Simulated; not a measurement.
Elastic-constant calculation of CsCl

CsCl (2 atoms in the cell), computed with DFT, LDA, all-electron LAPW, no spin polarisation.

The structure derives from an entry of the Crystallography Open Database. Figures and captions count atoms from 1; the log counts them from 0 in places.

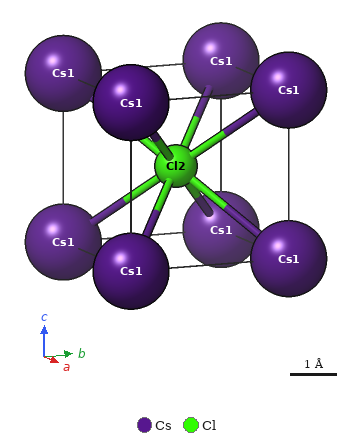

*The structure as given in the input (ball-and-stick view of the cell of the calculation, seen slightly off an axis; atoms are numbered from 1 in the order of the input).*

Near neighbours in the crystal (not all of them lie inside the picture): Cs has 8 Cl at 3.28 Å; Cl has 8 Cs at 3.28 Å.

**Results in brief**

```json
{"quantity": "outcome", "value": "converged"}
{"quantity": "space group (tolerance 0.01 Å)", "value": "Pm-3m (221)"}
{"quantity": "electrons in bands", "value": "42"}
{"quantity": "free energy", "value": "−224246.4549 eV"}
{"quantity": "Fermi energy", "value": "7.953 eV"}
{"quantity": "gap on the k-point mesh", "value": "4.67 eV"}
{"quantity": "pressure", "value": "5.01 GPa"}
{"quantity": "largest force (length of the vector)", "value": "under 0.001 eV/Å"}
{"quantity": "hardware", "value": "1 thread of Arm Neoverse V1, 24 GiB of memory available, shared host"}
{"quantity": "wall time", "value": "31 s"}
{"quantity": "peak memory", "value": "0.3 GiB"}
```

**Remarks**

Settings noted for this run: scf.n_extra_bands = 4. The cell is under a pressure of 5.0 GPa at this level, so it is not at its volume of zero pressure.

**Input**
```yaml
crystal:
  lattice:
    - [3.78817948954, 0.0, 0.0]
    - [0.0, 3.78817948954, 0.0]
    - [0.0, 0.0, 3.78817948954]
  atoms:
    - { symbol: Cs, position: [0.0, 0.0, 0.0] }
    - { symbol: Cl, position: [0.5, 0.5, 0.5] }
kpoints:
  mp_grid: { grid: [6, 6, 6] }
scf:
  occupations: { method: fixed }
  n_extra_bands: 4
hamiltonian:
  xc: lda
  pseudopotentials: { kind: all_electron, lapw: { basis_error: 0.001 } }
elastic:
  mode: relaxed_ion
  stencil: two_point
  amplitude: 0.005
```

Launched with:
```bash
dft run input.yaml --threads 1 --pin off --max-ram 2560MiB --backend cpu --events-out ev --progress --plain --runs-dir out
```

**What the program printed**
```
LAPW: plane waves up to 6.102 Å⁻¹, error target 1.0e-3 eV per atom; small_component_spin mean_spin; Cl in spheres of 1.536 Å, 15 of its electrons in bands, Dirac shells []; Cs in spheres of 1.646 Å, 27 of its electrons in bands, Dirac shells [] (how accurate: hamiltonian.pseudopotentials.lapw.basis_error, Limitations)
scf.n_extra_bands = 4 over 21 filled bands (N_el = 42.0): the run solves 25 bands
Engine: dft, aarch64-unknown-linux-gnu
Pseudopotentials: kind: all_electron
Pseudopotential: Cs, LAPW, valence charge 27, lapw/all_electron/scalar/gaussian/Cs, Koelling and Harmon's equation, gaussian nucleus
Pseudopotential: Cl, LAPW, valence charge 15, lapw/all_electron/scalar/gaussian/Cl, Koelling and Harmon's equation, gaussian nucleus
Functional definition: SPW92
  exchange = slater_x
  correlation = pw_c
davidson cushion auto → on  (no smearing: the cushion is to keep the highest requested band from converging to the state above it; pin scf.eigensolver.cushion to override)
Crystal: 2 atoms, lattice volume = 54.362 Å³
Basis set: ecut = 141.8448336429459 eV, 203 PW (Γ), exchange–correlation at level 2
Bands: 25, of which v1, the nominal top of the filled ones, is band 21 counted from 1 (20 counted from 0)
Symmetry: 48 space group operations
Space group: Pm-3m (ITA 221), of the structure as read, at distance tolerance 3.8e-5 Å
k-points: 20 of 216
Non-local potential: Cs, projectors of the file, none
Non-local potential: Cl, projectors of the file, none
Initial density: superposition of atomic densities (chi_scale 0.1, normalization cell, long waves kept (reshape's long-wave potential 0.00 eV rms))
Initial wavefunctions: plane waves of lowest kinetic energy (no species holds an atomic orbital)
Functional: x = slater, c = lda
iter 1 solved again at ethr=9.61e-4 eV; its pass at ethr=1.00e-1 eV (dr2=4.04e-1 eV) is discarded
SCF iter   1: F=—  HF=-224246.782050 eV  |F-HF|=—  |Δ(HF+E_count)|=         —  Δρ=1.76e-2  dr2=4.03e-1  ethr=9.61e-4  ⟨swp⟩=2.2  Hψ=3213  notcnv=0
preconditioner: auto → Resta (q_TF=auto, 2.613 Å⁻¹)  ε∞=2.9  [insulator: Δε(μ)=5.666 eV  Ē_g=14.589 eV  n_scr=18 (ndim 8)  ℏωp=20.1 eV  f_vac=0.000  ε∞_Penn≈2.9]
SCF iter   2: F=—  HF=-224246.479149 eV  |F-HF|=—  |Δ(HF+E_count)|=   3.03e-1  Δρ=7.32e-3  dr2=7.74e-2  ethr=9.60e-4  ⟨swp⟩=3.0  Hψ=1723  notcnv=0  defer=2
SCF iter   3: F=—  HF=-224246.463280 eV  |F-HF|=—  |Δ(HF+E_count)|=   1.59e-2  Δρ=4.85e-3  dr2=3.52e-2  ethr=1.84e-4  ⟨swp⟩=2.0  Hψ=1654  notcnv=0
iter 4 solved again at ethr=9.47e-7 eV; its pass at ethr=8.39e-5 eV (dr2=3.98e-4 eV) is discarded
SCF iter   4: F=—  HF=-224246.455247 eV  |F-HF|=—  |Δ(HF+E_count)|=         —  Δρ=6.46e-4  dr2=3.97e-4  ethr=9.47e-7  ⟨swp⟩=2.9  Hψ=2815  notcnv=0
the basis was enlarged: its passes take 54.8 KiB over the memory plan, 1 of 1 planned eigensolver slots
SCF iter   5: F=—  HF=-224246.454950 eV  |F-HF|=—  |Δ(HF+E_count)|=   2.98e-4  Δρ=1.10e-4  dr2=6.79e-6  ethr=9.44e-7  ⟨swp⟩=2.9  Hψ=1688  notcnv=0
SCF iter   6: F=—  HF=-224246.454950 eV  |F-HF|=—  |Δ(HF+E_count)|=   1.22e-7  Δρ=3.42e-5  dr2=1.02e-6  ethr=1.62e-8  ⟨swp⟩=3.1  Hψ=1747  notcnv=0
SCF iter   7: F=—  HF=-224246.454950 eV  |F-HF|=—  |Δ(HF+E_count)|=   2.55e-8  Δρ=6.95e-6  dr2=3.60e-8  ethr=2.42e-9  ⟨swp⟩=3.0  Hψ=1740  notcnv=0
SCF iter   8: F=—  HF=-224246.454950 eV  |F-HF|=—  |Δ(HF+E_count)|=   5.47e-9  Δρ=1.77e-6  dr2=2.98e-9  ethr=8.58e-11  ⟨swp⟩=3.0  Hψ=1748  notcnv=0
SCF iter   9: F=—  HF=-224246.454950 eV  |F-HF|=—  |Δ(HF+E_count)|=   2.04e-9  Δρ=4.65e-7  dr2=1.43e-10  ethr=7.10e-12  ⟨swp⟩=3.0  Hψ=1737  notcnv=0
SCF iter  10: F=—  HF=-224246.454950 eV  |F-HF|=—  |Δ(HF+E_count)|=  2.62e-10  Δρ=2.47e-7  dr2=3.51e-11  ethr=4.43e-12 (applied; sched 1.00e-12)  ⟨swp⟩=2.0  Hψ=1666  notcnv=0
SCF iter  11: F=—  HF=-224246.454950 eV  |F-HF|=—  |Δ(HF+E_count)|=  2.62e-10  Δρ=4.29e-8  dr2=1.15e-12  ethr=4.43e-12 (applied; sched 1.00e-12)  ⟨swp⟩=2.0  Hψ=1666  notcnv=0
SCF iter  12: F=-224246.454950 eV  HF=-224246.454950 eV  |F-HF|=1.46e-10  |Δ(HF+E_count)|=  5.82e-11  Δρ=5.23e-9  dr2=1.53e-14  ethr=4.43e-12 (applied; sched 1.00e-12)  ⟨swp⟩=2.0  Hψ=1666  notcnv=0
SCF 1 converged in 12 iterations: F = -224246.454950 eV  dr2 = 1.53e-14
Crystal: 2 atoms, lattice volume = 54.090 Å³
Basis set: ecut = 142.31962861839608 eV, 203 PW (Γ), exchange–correlation at level 2
Symmetry: 16 space group operations
k-points: 40 of 216
Initial density: handed on by an earlier stage of this run
Initial wavefunctions: plane waves of lowest kinetic energy (no species holds an atomic orbital; no wavefunctions were taken with the density)
iter 1 solved again at ethr=8.65e-9 eV; its pass at ethr=1.00e-1 eV (dr2=3.63e-6 eV) is discarded
SCF iter   1: F=—  HF=-224246.446151 eV  |F-HF|=—  |Δ(HF+E_count)|=         —  Δρ=7.31e-5  dr2=4.80e-6  ethr=8.65e-9  ⟨swp⟩=7.2  Hψ=9254  notcnv=0
preconditioner: auto → Resta (q_TF=auto, 2.616 Å⁻¹)  ε∞=3.0  [insulator: Δε(μ)=4.635 eV  Ē_g=14.385 eV  n_scr=18 (ndim 8)  ℏωp=20.2 eV  f_vac=0.006  ε∞_Penn≈3.0]
SCF iter   2: F=—  HF=-224246.446149 eV  |F-HF|=—  |Δ(HF+E_count)|=   1.82e-6  Δρ=4.02e-5  dr2=1.34e-6  ethr=8.65e-9  ⟨swp⟩=3.0  Hψ=3452  notcnv=0  defer=1
SCF iter   3: F=—  HF=-224246.446149 eV  |F-HF|=—  |Δ(HF+E_count)|=   9.98e-9  Δρ=2.04e-5  dr2=4.05e-7  ethr=3.19e-9  ⟨swp⟩=2.4  Hψ=3343  notcnv=0
iter 4 solved again at ethr=4.14e-11 eV; its pass at ethr=9.65e-10 eV (dr2=1.74e-8 eV) is discarded
SCF iter   4: F=—  HF=-224246.446149 eV  |F-HF|=—  |Δ(HF+E_count)|=   1.48e-8  Δρ=4.21e-6  dr2=1.74e-8  ethr=4.14e-11  ⟨swp⟩=2.1  Hψ=5666  notcnv=0
SCF iter   5: F=—  HF=-224246.446149 eV  |F-HF|=—  |Δ(HF+E_count)|=   1.46e-9  Δρ=6.74e-7  dr2=2.09e-10  ethr=4.14e-11  ⟨swp⟩=2.6  Hψ=3364  notcnv=0
SCF iter   6: F=—  HF=-224246.446149 eV  |F-HF|=—  |Δ(HF+E_count)|=  3.20e-10  Δρ=1.38e-7  dr2=1.72e-11  ethr=4.42e-12 (applied; sched 1.00e-12)  ⟨swp⟩=2.1  Hψ=3327  notcnv=0
SCF iter   7: F=—  HF=-224246.446149 eV  |F-HF|=—  |Δ(HF+E_count)|=  2.04e-10  Δρ=2.53e-8  dr2=7.17e-13  ethr=4.42e-12 (applied; sched 1.00e-12)  ⟨swp⟩=2.0  Hψ=3324  notcnv=0
SCF iter   8: F=—  HF=-224246.446149 eV  |F-HF|=—  |Δ(HF+E_count)|=  1.75e-10  Δρ=1.29e-8  dr2=1.24e-13  ethr=4.42e-12 (applied; sched 1.00e-12)  ⟨swp⟩=2.0  Hψ=3324  notcnv=0
SCF iter   9: F=-224246.446149 eV  HF=-224246.446149 eV  |F-HF|=5.82e-11  |Δ(HF+E_count)|=  1.75e-10  Δρ=4.54e-9  dr2=1.29e-14  ethr=4.42e-12 (applied; sched 1.00e-12)  ⟨swp⟩=2.0  Hψ=3324  notcnv=0
SCF 2 converged in 9 iterations: F = -224246.446149 eV  dr2 = 1.29e-14
Crystal: 2 atoms, lattice volume = 54.633 Å³
Basis set: ecut = 141.37397888202742 eV, 203 PW (Γ), exchange–correlation at level 2
iter 1 solved again at ethr=1.76e-8 eV; its pass at ethr=1.00e-1 eV (dr2=7.37e-6 eV) is discarded
SCF iter   1: F=—  HF=-224246.463155 eV  |F-HF|=—  |Δ(HF+E_count)|=         —  Δρ=7.15e-5  dr2=4.63e-6  ethr=1.76e-8  ⟨swp⟩=6.8  Hψ=8999  notcnv=0
preconditioner: auto → Resta (q_TF=auto, 2.611 Å⁻¹)  ε∞=3.0  [insulator: Δε(μ)=4.675 eV  Ē_g=14.360 eV  n_scr=18 (ndim 8)  ℏωp=20.1 eV  f_vac=0.009  ε∞_Penn≈3.0]
SCF iter   2: F=—  HF=-224246.463153 eV  |F-HF|=—  |Δ(HF+E_count)|=   1.76e-6  Δρ=3.91e-5  dr2=1.28e-6  ethr=1.10e-8  ⟨swp⟩=3.0  Hψ=3444  notcnv=0
SCF iter   3: F=—  HF=-224246.463153 eV  |F-HF|=—  |Δ(HF+E_count)|=   1.38e-8  Δρ=2.03e-5  dr2=4.04e-7  ethr=3.04e-9  ⟨swp⟩=2.4  Hψ=3346  notcnv=0
iter 4 solved again at ethr=4.09e-11 eV; its pass at ethr=9.61e-10 eV (dr2=1.72e-8 eV) is discarded
SCF iter   4: F=—  HF=-224246.463153 eV  |F-HF|=—  |Δ(HF+E_count)|=   3.64e-9  Δρ=4.14e-6  dr2=1.72e-8  ethr=4.09e-11  ⟨swp⟩=2.1  Hψ=5674  notcnv=0
SCF iter   5: F=—  HF=-224246.463153 eV  |F-HF|=—  |Δ(HF+E_count)|=  6.11e-10  Δρ=6.57e-7  dr2=1.96e-10  ethr=4.09e-11  ⟨swp⟩=2.6  Hψ=3377  notcnv=0
SCF iter   6: F=—  HF=-224246.463153 eV  |F-HF|=—  |Δ(HF+E_count)|=  1.46e-10  Δρ=1.34e-7  dr2=1.64e-11  ethr=4.48e-12 (applied; sched 1.00e-12)  ⟨swp⟩=2.1  Hψ=3336  notcnv=0
SCF iter   7: F=—  HF=-224246.463153 eV  |F-HF|=—  |Δ(HF+E_count)|=  1.46e-10  Δρ=2.67e-8  dr2=7.79e-13  ethr=4.43e-12 (applied; sched 1.00e-12)  ⟨swp⟩=2.0  Hψ=3330  notcnv=0
SCF iter   8: F=—  HF=-224246.463153 eV  |F-HF|=—  |Δ(HF+E_count)|=  2.04e-10  Δρ=1.29e-8  dr2=1.28e-13  ethr=4.43e-12 (applied; sched 1.00e-12)  ⟨swp⟩=2.0  Hψ=3330  notcnv=0
SCF iter   9: F=-224246.463153 eV  HF=-224246.463153 eV  |F-HF|=1.46e-10  |Δ(HF+E_count)|=  2.91e-11  Δρ=4.21e-9  dr2=1.17e-14  ethr=4.43e-12 (applied; sched 1.00e-12)  ⟨swp⟩=2.0  Hψ=3330  notcnv=0
SCF 3 converged in 9 iterations: F = -224246.463153 eV  dr2 = 1.17e-14
Crystal: 2 atoms, lattice volume = 54.361 Å³
Basis set: ecut = 141.84542466616435 eV, 203 PW (Γ), exchange–correlation at level 2
Symmetry: 8 space group operations
k-points: 52 of 216
iter 1 solved again at ethr=8.49e-9 eV; its pass at ethr=1.00e-1 eV (dr2=3.57e-6 eV) is discarded
SCF iter   1: F=—  HF=-224246.454812 eV  |F-HF|=—  |Δ(HF+E_count)|=         —  Δρ=6.30e-5  dr2=3.01e-6  ethr=8.49e-9  ⟨swp⟩=7.3  Hψ=12014  notcnv=0
preconditioner: auto → Resta (q_TF=auto, 2.613 Å⁻¹)  ε∞=3.0  [insulator: Δε(μ)=4.665 eV  Ē_g=14.373 eV  n_scr=18 (ndim 8)  ℏωp=20.1 eV  f_vac=0.009  ε∞_Penn≈3.0]
SCF iter   2: F=—  HF=-224246.454810 eV  |F-HF|=—  |Δ(HF+E_count)|=   1.33e-6  Δρ=3.83e-5  dr2=1.13e-6  ethr=7.17e-9  ⟨swp⟩=2.0  Hψ=4324  notcnv=0
iter 3 solved again at ethr=1.40e-10 eV; its pass at ethr=2.68e-9 eV (dr2=5.87e-8 eV) is discarded
SCF iter   3: F=—  HF=-224246.454810 eV  |F-HF|=—  |Δ(HF+E_count)|=   3.35e-7  Δρ=8.67e-6  dr2=5.85e-8  ethr=1.40e-10  ⟨swp⟩=2.3  Hψ=7214  notcnv=0
SCF iter   4: F=—  HF=-224246.454810 eV  |F-HF|=—  |Δ(HF+E_count)|=   5.18e-9  Δρ=4.86e-7  dr2=1.86e-10  ethr=1.39e-10  ⟨swp⟩=2.1  Hψ=4327  notcnv=0
SCF iter   5: F=—  HF=-224246.454810 eV  |F-HF|=—  |Δ(HF+E_count)|=   1.69e-9  Δρ=2.35e-7  dr2=1.69e-11  ethr=4.63e-12 (applied; sched 1.00e-12)  ⟨swp⟩=3.0  Hψ=4427  notcnv=0
SCF iter   6: F=—  HF=-224246.454810 eV  |F-HF|=—  |Δ(HF+E_count)|=  2.91e-11  Δρ=8.87e-8  dr2=2.19e-12  ethr=4.43e-12 (applied; sched 1.00e-12)  ⟨swp⟩=2.0  Hψ=4324  notcnv=0
SCF iter   7: F=-224246.454810 eV  HF=-224246.454810 eV  |F-HF|=1.16e-10  |Δ(HF+E_count)|=  2.62e-10  Δρ=1.25e-8  dr2=5.71e-14  ethr=4.43e-12 (applied; sched 1.00e-12)  ⟨swp⟩=2.0  Hψ=4324  notcnv=0
SCF 4 converged in 7 iterations: F = -224246.454810 eV  dr2 = 5.71e-14
iter 1 solved again at ethr=8.67e-9 eV; its pass at ethr=1.00e-1 eV (dr2=3.64e-6 eV) is discarded
SCF iter   1: F=—  HF=-224246.454812 eV  |F-HF|=—  |Δ(HF+E_count)|=         —  Δρ=6.30e-5  dr2=3.01e-6  ethr=8.67e-9  ⟨swp⟩=7.3  Hψ=12014  notcnv=0
SCF iter   2: F=—  HF=-224246.454810 eV  |F-HF|=—  |Δ(HF+E_count)|=   1.33e-6  Δρ=3.83e-5  dr2=1.13e-6  ethr=7.17e-9  ⟨swp⟩=2.0  Hψ=4324  notcnv=0
iter 3 solved again at ethr=1.40e-10 eV; its pass at ethr=2.68e-9 eV (dr2=5.86e-8 eV) is discarded
SCF iter   3: F=—  HF=-224246.454810 eV  |F-HF|=—  |Δ(HF+E_count)|=   3.35e-7  Δρ=8.67e-6  dr2=5.84e-8  ethr=1.40e-10  ⟨swp⟩=2.4  Hψ=7217  notcnv=0
SCF iter   4: F=—  HF=-224246.454810 eV  |F-HF|=—  |Δ(HF+E_count)|=   5.50e-9  Δρ=5.03e-7  dr2=2.03e-10  ethr=1.39e-10  ⟨swp⟩=2.1  Hψ=4327  notcnv=0
SCF iter   5: F=—  HF=-224246.454810 eV  |F-HF|=—  |Δ(HF+E_count)|=   1.43e-9  Δρ=2.40e-7  dr2=1.71e-11  ethr=4.63e-12 (applied; sched 1.00e-12)  ⟨swp⟩=3.0  Hψ=4433  notcnv=0
SCF iter   6: F=—  HF=-224246.454810 eV  |F-HF|=—  |Δ(HF+E_count)|=  5.82e-11  Δρ=8.89e-8  dr2=2.19e-12  ethr=4.43e-12 (applied; sched 1.00e-12)  ⟨swp⟩=2.0  Hψ=4324  notcnv=0
SCF iter   7: F=-224246.454810 eV  HF=-224246.454810 eV  |F-HF|=8.73e-11  |Δ(HF+E_count)|=  2.62e-10  Δρ=1.24e-8  dr2=5.68e-14  ethr=4.43e-12 (applied; sched 1.00e-12)  ⟨swp⟩=2.0  Hψ=4324  notcnv=0
SCF 5 converged in 7 iterations: F = -224246.454810 eV  dr2 = 5.68e-14
SCF converged after 12 iterations
Free energy (F): -224246.454950 eV
Harris-Foulkes:  -224246.454950 eV  (|F-HF|=1.46e-10)
Internal energy: -224246.454950 eV  (E = F + TS)
E sigma→0 (E₀):  -224246.454950 eV
Fermi energy:    7.952721 eV
--- Per-component energies (eV) ---
  E_band       = -3348.103439
  E_kinetic    = 237603.399991
  E_xc         = -5807.862602
  E_electrostatic = -456041.992338  (all electrons and nuclei)
  E_smearing   = -0.000000  (= −TS)
  E_closure    = 0.000000  (closes the sum)
  E_atoms      = -224239.253908  (free atoms, spherical and without spin; not in F)
  Σ components = -224246.454950   (vs F -224246.454950, Δ=0.00e0)
  Basis errors (estimates in eV, not in F): energy 3.1e-4 per atom: plane waves 2.7e-4 (1.5e-4 summed), levels above the bands 0.0e0, relativity 2.6e-9, radial functions 3.6e-5, core shells 3.7e-12; eigenvalues (radial functions only) 4.7e-5; not estimated: angular momenta, meshes, grids; target (lapw.basis_error) 1.0e-3; muffin-tin radii Cl 1.536 Å, Cs 1.646 Å
--- Forces (eV/Å), atoms counted from 1 ---
  atom   1  Cs    -0.00000000     0.00000000     0.00000000
  atom   2  Cl     0.00000000    -0.00000000     0.00000000
  max |Σ_I F_I| component: 1.13e-30 eV/Å
--- Stress (GPa, compression-positive) ---
        5.010079       0.000000       0.000000
        0.000000       5.010079       0.000000
        0.000000       0.000000       5.010079
  P = ⅓ Tr σ = 5.0101 GPa (50.101 kbar)
--- Band table (eV; the first three rows and the last of 20) ---
  k-point 0: bands = ["-234.5137", "-203.5919", "-174.3912", "-174.3912", "-174.3912", "-144.3746", "-144.3746", "-144.3746", "-58.2376", "-58.2376", "-58.2337", "-58.2337", "-58.2337", "-11.3998", "-4.6195", "2.4183", "2.4183", "2.4183", "7.9527", "7.9527", "7.9527", "12.6247", "12.6247", "14.1978", "18.6613"]
  k-point 1: bands = ["-234.5137", "-203.5919", "-174.3912", "-174.3912", "-174.3912", "-144.3746", "-144.3746", "-144.3746", "-58.2376", "-58.2375", "-58.2338", "-58.2338", "-58.2337", "-11.3418", "-4.6792", "2.1831", "2.5062", "2.5062", "7.3795", "7.8053", "7.8053", "12.8616", "13.5535", "15.0588", "18.3621"]
  k-point 2: bands = ["-234.5137", "-203.5919", "-174.3912", "-174.3912", "-174.3912", "-144.3746", "-144.3746", "-144.3746", "-58.2376", "-58.2372", "-58.2338", "-58.2338", "-58.2337", "-11.2203", "-4.8167", "1.8242", "2.6979", "2.6979", "6.4486", "7.4891", "7.4891", "13.5149", "15.5457", "16.9028", "17.3492"]
  k-point 19: bands = ["-234.5137", "-203.5919", "-174.3912", "-174.3912", "-174.3912", "-144.3746", "-144.3746", "-144.3746", "-58.2369", "-58.2369", "-58.2339", "-58.2339", "-58.2339", "-10.8049", "-4.3742", "1.4934", "1.4934", "1.4934", "5.9184", "5.9184", "5.9184", "17.4919", "17.4919", "17.4919", "19.6157"]
--- Elastic constants: 2 strain directions × 2 members + reference (group order 48) ---
  dense FFT box of the reference and of every strained cell: 16×16×16
  strains applied: 11, 23; error gains: componentwise 1.00 (the most a stress slope's error grows in a printed constant), spectral 1.73 (1 for all six strains in a standard setting)
  C = ∂σ_k/∂η_j (tension-positive GPa; Voigt order 11 22 33 23 13 12):
        70.448     37.505     37.505     -0.000     -0.000     -0.000
        37.505     70.448     37.505     -0.000     -0.000     -0.000
        37.505     37.505     70.448     -0.000     -0.000     -0.000
        -0.000      0.000     -0.000     30.456      0.000     -0.000
        -0.000      0.000      0.000     -0.000     30.456     -0.000
        -0.000      0.000      0.000      0.000     -0.000     30.456
  reference stress σ⁰ (GPa):     -5.010     -5.010     -5.010     -0.000      0.000      0.000
  no Pulay correction (none for the plane-wave cutoff is built on LAPW): the batch's stresses and constants are at fixed plane waves
  C* (energy form; C + prestress term) asymmetry max|C*_kj − C*_jk| = 2.842e-14 GPa — a small one proves nothing (zero by symmetry where the batch's group is 432, −43m or m−3m); a large one is finite-difference/SCF noise where every solve meets its electron count
  moduli (Voigt/Reuss/Hill, GPa): K = 48.49/48.49/48.49   G = 24.86/22.73/23.80   E = 61.36   ν = 0.289
  mechanically stable: yes (min eigenvalue of sym C = 30.46 GPa)
  where every solve meets its electron count the energy-path curvature estimates C_jj along a normal strain and C_jj − ¼(σ⁰_aa + σ⁰_bb) along a shear (ab), closely only under elastic.basis: deformed
  strain η (Voigt 11):  stress-route row diagonal C_11 = 70.45 GPa, energy-path curvature d²(F+E_count)/dδ²/Ω₀ = 70.44 GPa
         δ    σ_11 (GPa)             F (eV)   n_scf  n_hpsi   n_pw
    -5.000e-3      -5.3669     -224246.4461489       9   38838    228   relax 0 steps, max|allowed force component| 4.82e-30 eV/Å
     5.000e-3      -4.6624     -224246.4631532       9   38628    228   relax 0 steps, max|allowed force component| 4.67e-30 eV/Å
  strain η (Voigt 23):  stress-route row diagonal C_44 = 30.46 GPa, energy-path curvature d²(F+E_count)/dδ²/Ω₀ = 32.96 GPa
         δ    σ_23 (GPa)             F (eV)   n_scf  n_hpsi   n_pw
    -5.000e-3      -0.1523     -224246.4548100       7   41546    228   relax 0 steps, max|allowed force component| 4.07e-30 eV/Å
     5.000e-3       0.1523     -224246.4548100       7   41553    228   relax 0 steps, max|allowed force component| 3.87e-30 eV/Å
```

**File elastic.tsv**
```
# convention: tension-positive GPa; Voigt order 11 22 33 23 13 12; engineering shear strains; stresses and constants hold the Pulay correction, whose part of sigma0, of c and of each member's stress the lines and columns named pulay_correction_..._gpa give (of
# sigma0_gpa = -5.0100793867e0 -5.0100793867e0 -5.0100793867e0 -2.3161111831e-17 0.0000000000e0 0.0000000000e0
# pulay_correction_withheld = augmented_plane_waves
# c_energy_asymmetry_gpa = 2.8421709430e-14
# group_order = 48
# error_gain_componentwise = 1.0000000000e0	error_gain_spectral = 1.7320508076e0
# k_voigt_gpa = 4.8485835906e1	k_reuss_gpa = 4.8485835906e1	k_hill_gpa = 4.8485835906e1
# g_voigt_gpa = 2.4861980363e1	g_reuss_gpa = 2.2734808807e1	g_hill_gpa = 2.3798394585e1
# youngs_gpa = 6.1356592891e1	poisson = 2.8909100722e-1
# min_eigenvalue_gpa = 3.0455797940e1	stable = true
# k	c_k1_gpa	c_k2_gpa	c_k3_gpa	c_k4_gpa	c_k5_gpa	c_k6_gpa	c_energy_k1_gpa	c_energy_k2_gpa	c_energy_k3_gpa	c_energy_k4_gpa	c_energy_k5_gpa	c_energy_k6_gpa	pulay_correction_c_k1_gpa	pulay_correction_c_k2_gpa	pulay_correction_c_k3_gpa	pulay_correction_c_k4_gpa	pu
```
